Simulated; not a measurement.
System: Ge, space group I4_1/amd (No. 141).

Input of the run:
```
crystal:
  lattice:
    - [-2.5437450514, 2.5437450514, 1.3863343068]
    - [2.5437450514, -2.5437450514, 1.3863343068]
    - [2.5437450514, 2.5437450514, -1.3863343068]
  atoms:
    - { symbol: Ge, position: [0.25, 0.75, 0.5] }
    - { symbol: Ge, position: [0.5, 0.5, 0.0] }
basis:
  ecutwfc: 420
kpoints:
  mp_grid: { grid: [16, 16, 16] }
hamiltonian:
  xc: lda
scf:
  occupations: { method: fermi_dirac, width: 0.15 }
output:
  forces: true
  stress: true
  eigenvalues: true
elastic:
  mode: relaxed_ion
  amplitude: 0.005
```

Run as:
```bash
dft run input.yaml --threads 1 --pin off --max-ram 3072MiB --backend cpu --events-out ev --progress --plain --runs-dir out
```

Computed with an electronic-structure code: elastic stress-strain coefficients at zero temperature from small strains of the given cell, Voigt order xx yy zz yz xz xy, Cartesian axes of the cell vectors; plane waves with PAW datasets, Γ-centred k mesh. Level: LDA, no spin polarisation.

```csv
setting,value
wave cutoff,420 eV
k mesh,16×16×16
occupations,Fermi–Dirac
smearing width,0.15 eV
ions,relaxed
strain amplitude,0.005
```

Describe the result: the stiffness matrix in Voigt order.

All six eigenvalues of the matrix are positive (the least is 48 GPa), so the crystal is mechanically stable. Over all directions E runs from 101 to 126 GPa, a ratio of 1.25. E is 103 GPa along x, 103 GPa along y and 101 GPa along z, and 124 GPa along the body diagonal x + y + z. The Hill averages are K = 82 GPa and G = 46 GPa, Poisson's ratio 0.27; K/G = 1.81.

Stiffness matrix C (GPa), Voigt order:
```
       xx     yy     zz    yz    xz    xy
xx  136.9   58.8   54.8   0.0   0.0   0.0
yy   58.8  136.9   54.8   0.0   0.0   0.0
zz   54.8   54.8  131.9   0.0   0.0   0.0
yz    0.0    0.0    0.0  48.0   0.0   0.0
xz    0.0    0.0    0.0   0.0  48.0   0.0
xy    0.0    0.0    0.0   0.0   0.0  54.0
```

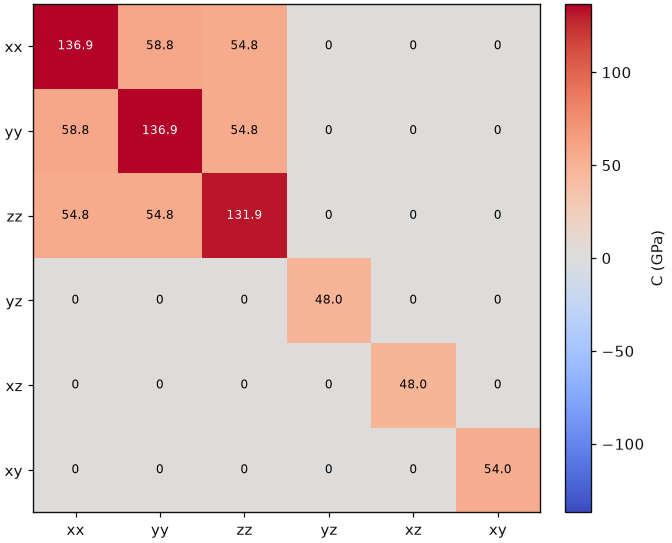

Limits of the calculation: metal sensitive to the k mesh.

The LDA elastic-constant run behind this (2 atoms in its input) took 12 min on one thread of Intel Xeon Platinum 8488C (Sapphire Rapids), with a peak memory of 0.93 GiB. The host was shared, so the time is rough. The program was a development build.
